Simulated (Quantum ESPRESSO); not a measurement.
Band-structure run of SiO$_{2}$ (part 2 of 2)

The same run, continued: SiO$_{2}$ (P3₁21, 9 atoms in the cell); Kohn-Sham DFT of a periodic cell, PBEsol, GBRV 1.5 PBEsol, no spin polarisation (Quantum ESPRESSO 7.5); cutoff 612.26 eV, 6×6×5 k-mesh, fermi-dirac of 0.05 eV. The structure derives from a Materials Project entry.

Geometry of the input (Å; fractional positions):
```
4.9150  0.0000  0.0000
-2.4575  4.2565  0.0000
0.0000  0.0000  5.4313
Si 0.4689  0.0000  0.3333
Si -0.0000  0.4689  0.6667
Si 0.5311  0.5311  0.0000
O  0.8558  0.5866  0.8818
O  0.7308  0.1442  0.5484
O  0.4134  0.2692  0.2151
O  0.1442  0.7308  0.4516
O  0.5866  0.8558  0.1182
O  0.2692  0.4134  0.7849
```

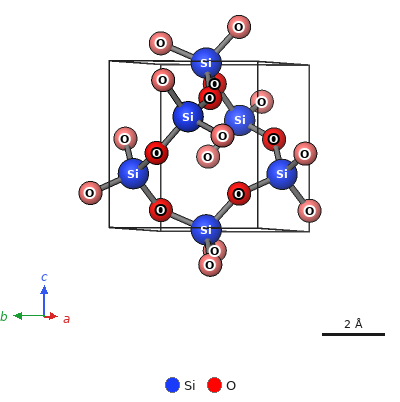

Fig. 1: The structure as given in the input (ball-and-stick view of the cell of the calculation, seen at an oblique angle; neighbours outside the cell are drawn fainter). An atom can appear more than once, as a periodic image.

What the program printed, continued:
```
   -16.8384 -15.8284 -14.9956 -14.7125 -14.6966 -14.6716  -6.5136  -5.0254
    -3.1975  -3.0712  -3.0351  -2.5230  -0.6555  -0.3764  -0.2542   0.0611
     0.7200   0.8325   0.8932   1.0134   1.3609   1.7966   2.1237   2.2697
     8.6412  11.3611  11.5510  11.6424  12.3329  13.1624  13.4789  14.4983
    14.5640

          k = 0.0000 0.0000 0.3118 (  3880 PWs)   bands (ev):

   -16.6109 -16.2598 -14.7692 -14.7099 -14.7050 -14.6629  -6.8906  -4.2149
    -3.5761  -3.1903  -3.1614  -2.2815  -0.4959  -0.2774  -0.2161   0.2813
     0.4743   0.5499   0.6894   0.8600   1.2103   2.0422   2.2665   2.2786
     9.6190  10.7588  11.3107  11.6310  12.3396  12.8063  13.6907  14.0593
    14.0699

          k = 0.0000 0.1658 0.0000 (  3883 PWs)   bands (ev):

   -16.8346 -15.4700 -15.3663 -14.7440 -14.7027 -14.6871  -5.8840  -5.6632
    -3.0668  -3.0109  -2.9400  -2.6768  -0.6989  -0.5081  -0.2789   0.0967
     0.6315   0.8759   0.9166   1.3236   1.3849   1.6022   2.1328   2.1690
     8.6731  11.5213  11.5822  12.0309  12.1525  13.2840  13.5466  14.3482
    14.6584

          k = 0.0000 0.1658 0.1559 (  3895 PWs)   bands (ev):

   -16.7602 -15.8259 -15.0727 -14.7374 -14.7185 -14.6811  -6.3685  -5.0319
    -3.3522  -3.0439  -2.8522  -2.5749  -0.7579  -0.3595  -0.2216   0.1405
     0.4917   0.8166   0.9183   1.0675   1.4367   1.6990   2.0709   2.3045
     9.0203  11.3957  11.6276  11.7068  12.4121  13.0631  13.5294  14.0456
    14.6625

          k = 0.0000 0.1658 0.3118 (  3904 PWs)   bands (ev):

   -16.5479 -16.2169 -14.8727 -14.7458 -14.7205 -14.6774  -6.6904  -4.3152
    -3.7317  -3.0968  -2.9994  -2.3416  -0.6361  -0.3507  -0.2165   0.1900
     0.3743   0.7444   0.7819   0.9937   1.2828   1.9343   2.2045   2.2212
     9.8982  10.8939  11.4806  11.6685  12.4031  12.7793  13.5294  13.7653
    14.2884

          k = 0.0000 0.3315 0.0000 (  3901 PWs)   bands (ev):

   -16.6132 -15.7253 -15.3380 -14.7792 -14.7339 -14.7046  -5.9564  -5.2417
    -3.2887  -3.0650  -2.9756  -2.3702  -0.7844  -0.3986  -0.2671   0.1090
     0.3032   0.7387   0.8271   1.2834   1.3743   1.5650   2.1458   2.3010
     9.6766  11.5626  11.6682  12.1507  12.5207  12.8665  13.2929  14.1943
    14.5309

          k = 0.0000 0.3315 0.1559 (  3905 PWs)   bands (ev):

   -16.5559 -15.8622 -15.2558 -14.7739 -14.7515 -14.6990  -6.0774  -4.9985
    -3.5785  -3.0024  -2.7730  -2.4826  -0.8545  -0.4204  -0.1823   0.1031
     0.4209   0.7061   0.8240   1.2459   1.4528   1.5729   2.1023   2.2580
     9.9382  11.4302  11.6866  12.1354  12.5233  12.7714  13.6141  13.7275
    14.4317

          k = 0.0000 0.3315 0.3118 (  3917 PWs)   bands (ev):

   -16.4169 -16.0776 -15.1880 -14.7871 -14.7371 -14.6978  -6.2052  -4.6060
    -3.9067  -2.9757  -2.7245  -2.4891  -0.8158  -0.6316  -0.0620   0.1234
     0.3792   0.8226   0.9508   1.1680   1.4135   1.7482   1.9622   2.1904
    10.6200  11.1816  11.7326  11.9057  12.6495  12.8253  13.0134  13.7220
    13.9667

          k = 0.0000-0.4973 0.0000 (  3908 PWs)   bands (ev):

   -16.4216 -15.9402 -15.3227 -14.7889 -14.7485 -14.7157  -5.9911  -4.9792
    -3.4769  -3.0262  -3.0189  -2.1992  -0.7131  -0.5404  -0.3043   0.0994
     0.2947   0.6327   0.7355   1.2858   1.3656   1.6152   2.1179   2.3544
    10.5077  11.2547  11.9255  11.9517  12.7793  12.8475  13.5024  13.5958
    14.1656

          k = 0.0000-0.4973 0.1559 (  3912 PWs)   bands (ev):

   -16.3991 -15.9287 -15.3680 -14.7873 -14.7548 -14.7099  -5.9411  -4.9392
    -3.7110  -3.0223  -2.7832  -2.3251  -0.7602  -0.6563  -0.1748   0.0424
     0.4776   0.5785   0.8856   1.2266   1.4414   1.6418   2.0034   2.2995
    10.6945  11.3087  11.7921  12.2367  12.7048  12.7857  13.2538  13.4767
    14.0054

          k = 0.0000-0.4973 0.3118 (  3926 PWs)   bands (ev):

   -16.3593 -15.9093 -15.4415 -14.8063 -14.7411 -14.7065  -5.8537  -4.8723
    -3.9552  -2.9439  -2.5886  -2.5562  -0.8234  -0.7944  -0.0577   0.1951
     0.3675   0.7891   1.0838   1.2433   1.4187   1.6929   1.7694   2.2205
    11.0913  11.5000  11.8610  12.1859  12.5740  12.7001  12.9082  13.3271
    13.7957

          k = 0.1436 0.2486 0.0000 (  3904 PWs)   bands (ev):

   -16.6802 -15.6423 -15.3528 -14.7714 -14.7294 -14.6961  -5.9485  -5.3358
    -3.2978  -3.0578  -2.8934  -2.4602  -0.7501  -0.4919  -0.1830   0.2089
     0.2308   0.7641   0.9594   1.1623   1.4765   1.5184   2.1429   2.2798
     9.3845  11.5520  11.7069  12.1458  12.3325  13.0650  13.2285  14.2977
    14.5037

          k = 0.1436 0.2486 0.1559 (  3913 PWs)   bands (ev):

   -16.6176 -15.8357 -15.2227 -14.7652 -14.7348 -14.6970  -6.1527  -5.0023
    -3.5573  -3.0133  -2.7479  -2.5125  -0.8092  -0.3561  -0.2346   0.0469
     0.3715   0.8147   0.9052   1.1765   1.4643   1.5911   2.0262   2.3218
     9.6532  11.4484  11.8568  11.9771  12.4681  12.8099  13.2170  13.9855
    14.5071

          k = 0.1436 0.2486 0.3118 (  3910 PWs)   bands (ev):

   -16.4506 -16.1221 -15.1001 -14.7714 -14.7272 -14.7029  -6.3419  -4.5010
    -3.9029  -2.9785  -2.8171  -2.4287  -0.7721  -0.5475  -0.1027   0.0610
     0.3845   0.8078   0.9571   1.1588   1.3843   1.7407   2.0403   2.2015
    10.3514  11.2052  11.6307  12.0134  12.3949  12.7671  13.1432  13.6648
    14.1556

          k = 0.1436 0.4144 0.0000 (  3912 PWs)   bands (ev):

   -16.4286 -15.9202 -15.3430 -14.7863 -14.7446 -14.7151  -6.0140  -4.8784
    -3.6992  -3.0069  -2.8992  -2.2039  -0.6988  -0.4926  -0.3633   0.1431
     0.3017   0.6246   0.7969   1.1223   1.3392   1.7237   2.0922   2.3631
    10.3966  11.4929  11.7863  12.1960  12.6373  12.8445  13.1704  13.7293
    14.2670

          k = 0.1436 0.4144 0.1559 (  3916 PWs)   bands (ev):

   -16.4008 -15.9272 -15.3641 -14.7849 -14.7607 -14.7104  -5.9536  -4.8553
    -3.8512  -2.9938  -2.7479  -2.3410  -0.8042  -0.5224  -0.2890   0.1731
     0.4067   0.6083   0.8900   1.1602   1.4297   1.6709   2.0347   2.2668
    10.5802  11.5524  11.7206  12.3156  12.5285  12.7979  13.1593  13.7832
    13.9685

          k = 0.1436 0.4144 0.3118 (  3909 PWs)   bands (ev):

   -16.3523 -15.9363 -15.4079 -14.8006 -14.7485 -14.7190  -5.8457  -4.8285
    -4.0429  -2.8959  -2.6286  -2.5542  -0.8622  -0.6618  -0.1546   0.1974
     0.4431   0.6615   1.1518   1.2612   1.4785   1.6666   1.8491   2.0969
    11.0243  11.5340  11.8357  12.2442  12.5562  12.7646  12.8741  13.4772
    13.8092

          k = 0.2871 0.4973 0.0000 (  3900 PWs)   bands (ev):

   -16.1744 -16.1744 -15.3567 -14.7871 -14.7334 -14.7334  -6.0516  -4.3055
    -4.3055  -2.9178  -2.9178  -2.1031  -0.5655  -0.5655  -0.5070   0.3281
     0.3281   0.4946   0.6678   1.1735   1.1735   1.9545   1.9545   2.3902
    11.1635  11.1635  11.6654  12.6387  12.7658  12.7658  13.0820  13.0820
    14.2117

          k = 0.2871 0.4973 0.1559 (  3915 PWs)   bands (ev):

   -16.2738 -16.0115 -15.4152 -14.7832 -14.7723 -14.7171  -5.9099  -4.5956
    -4.1847  -2.9734  -2.7414  -2.2639  -0.7694  -0.4610  -0.4536   0.3333
     0.3838   0.4725   0.9429   1.0919   1.3465   1.8683   1.9181   2.2589
    11.1481  11.3838  11.7833  12.4888  12.5846  12.6329  13.2946  13.4200
    13.7939

          k = 0.2871 0.4973 0.3118 (  3927 PWs)   bands (ev):

   -16.3174 -15.7989 -15.5789 -14.8049 -14.7627 -14.7322  -5.5337  -5.0456
    -4.1491  -2.8492  -2.6047  -2.5811  -0.8928  -0.4458  -0.4240   0.4031
     0.4327   0.4702   1.3141   1.3158   1.4873   1.7158   1.7578   1.9527
    11.2333  11.8204  12.0197  12.3182  12.4351  12.4916  13.2294  13.3524
    13.8596

          k = 0.0000 0.1658-0.1559 (  3895 PWs)   bands (ev):

   -16.7608 -15.8218 -15.0835 -14.7420 -14.6998 -14.6878  -6.3696  -5.0321
    -3.3560  -3.0441  -2.8697  -2.5442  -0.7296  -0.3782  -0.2114   0.0853
     0.4466   0.8946   0.9352   1.0479   1.4670   1.6643   2.0395   2.3380
     9.0104  11.4318  11.6607  11.7568  12.3398  13.0465  13.3775  14.0349
    14.7573

          k = 0.0000 0.1658-0.3118 (  3904 PWs)   bands (ev):

   -16.5492 -16.2146 -14.8826 -14.7470 -14.7075 -14.6802  -6.6909  -4.3167
    -3.7305  -3.0930  -3.0093  -2.3292  -0.6301  -0.3452  -0.2137   0.1599
     0.3414   0.7332   0.8697   0.9652   1.2840   1.9313   2.1110   2.3119
     9.8712  10.9522  11.4384  11.7867  12.2938  12.7656  13.5363  13.6668
    14.3858

          k = 0.0000 0.3315-0.1559 (  3905 PWs)   bands (ev):

   -16.5597 -15.8415 -15.2899 -14.7722 -14.7272 -14.7073  -6.0810  -5.0002
    -3.5800  -3.0419  -2.7548  -2.4268  -0.7863  -0.4055  -0.2373  -0.0889
     0.3939   0.8126   0.9567   1.2141   1.3673   1.6714   1.9458   2.3569
     9.9044  11.5044  11.8723  12.2647  12.4834  12.7317  12.8750  13.9056
    14.2949

          k = 0.0000 0.3315-0.3118 (  3917 PWs)   bands (ev):

   -16.4227 -16.0650 -15.2062 -14.7820 -14.7270 -14.7013  -6.2071  -4.6112
    -3.9000  -2.9973  -2.7297  -2.4445  -0.7926  -0.6519  -0.0259   0.0389
     0.3204   0.8982   1.0050   1.1893   1.4363   1.6045   1.9306   2.2790
    10.4986  11.4737  11.6586  12.1756  12.2903  12.7710  13.0647  13.4781
    13.9296

          k =-0.1436 0.4144-0.1559 (  3916 PWs)   bands (ev):

   -16.4036 -15.9175 -15.3762 -14.7821 -14.7573 -14.7113  -5.9548  -4.8566
    -3.8509  -3.0025  -2.7435  -2.3247  -0.7670  -0.5465  -0.3096   0.1128
     0.4032   0.6386   0.9795   1.1226   1.3775   1.7511   1.9492   2.3031
    10.5695  11.4746  12.0066  12.1764  12.5786  12.8402  12.9535  13.6088
    14.0942

          k =-0.1436 0.4144-0.3118 (  3909 PWs)   bands (ev):

   -16.3546 -15.9291 -15.4161 -14.7981 -14.7469 -14.7199  -5.8465  -4.8303
    -4.0405  -2.9047  -2.6365  -2.5318  -0.8558  -0.6665  -0.1625   0.1960
     0.3954   0.7154   1.1408   1.3194   1.4812   1.5821   1.8424   2.1342
    10.9670  11.6516  11.8842  12.2443  12.4082  12.7764  13.0065  13.3046
    13.7441

     the Fermi energy is     7.1607 ev

!    total energy              =    -223.05234776 Ry
     estimated scf accuracy    <          1.6E-11 Ry
     smearing contrib. (-TS)   =      -0.00000000 Ry
     internal energy E=F+TS    =    -223.05234776 Ry

     The total energy is F=E-TS. E is the sum of the following terms:
     one-electron contribution =    -104.48746447 Ry
     hartree contribution      =      77.70803756 Ry
     xc contribution           =     -57.25894200 Ry
     ewald contribution        =    -139.01397885 Ry

     convergence has been achieved in  10 iterations

     Forces acting on atoms (cartesian axes, Ry/au):

     atom    1 type  1   force =     0.00108764    0.00000000    0.00000000
     atom    2 type  1   force =    -0.00054382    0.00094193    0.00000000
     atom    3 type  1   force =    -0.00054382   -0.00094193   -0.00000000
     atom    4 type  2   force =     0.00284953    0.00640818    0.00401107
     atom    5 type  2   force =     0.00412488   -0.00567186    0.00401107
     atom    6 type  2   force =    -0.00697442   -0.00073632    0.00401107
     atom    7 type  2   force =    -0.00697442    0.00073632   -0.00401107
     atom    8 type  2   force =     0.00412488    0.00567186   -0.00401107
     atom    9 type  2   force =     0.00284953   -0.00640818   -0.00401107

     Total force =     0.019879     Total SCF correction =     0.000009

     Computing stress (Cartesian axis) and pressure

          total   stress  (Ry/bohr**3)                   (kbar)     P=       29.41
   0.00020659   0.00000000   0.00000000           30.39        0.00        0.00
   0.00000000   0.00020659   0.00000000            0.00       30.39        0.00
   0.00000000   0.00000000   0.00018667            0.00        0.00       27.46

=------------------------------------------------------------------------------=
   JOB DONE.
=------------------------------------------------------------------------------=
```

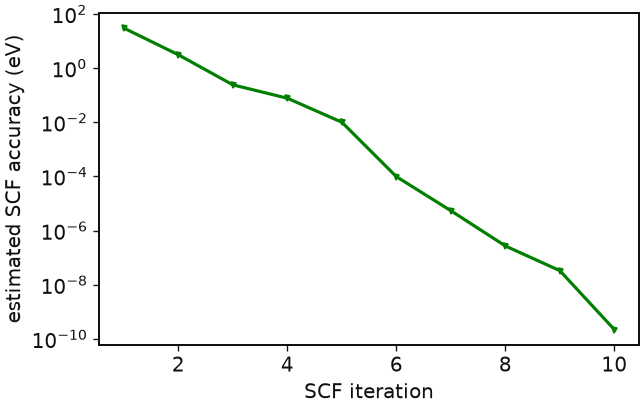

Fig. 2: Convergence of the self-consistent field: estimated SCF accuracy against the iteration. The field takes 10 iterations in all.

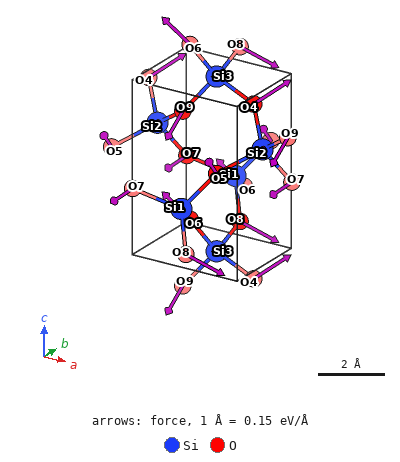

Fig. 3: Forces on the atoms as pink arrows (ball-and-stick view of the cell of the calculation, seen slightly off an axis; neighbours outside the cell are drawn fainter; atoms are numbered from 1 in the order of the input). The largest act on all 6 O atoms (0.21 eV/Å). The geometry is not a stationary point of this energy.

Results in brief:

- outcome: converged
- space group (tolerance 0.01 Å): P3₁21 (152)
- electrons treated: 48
- free energy: −3034.7818 eV
- Fermi energy: 7.161 eV
- gap on the k-point mesh: 5.86 eV
- gap on the band path: 5.86 eV
- pressure: 2.94 GPa
- largest force (length of the vector): 0.208 eV/Å
- hardware: 2 threads of Arm Neoverse V1, 24 GiB of memory available, shared host
- wall time: 2.4 min (CPU time 4.8 min)
- peak memory: 0.5 GiB
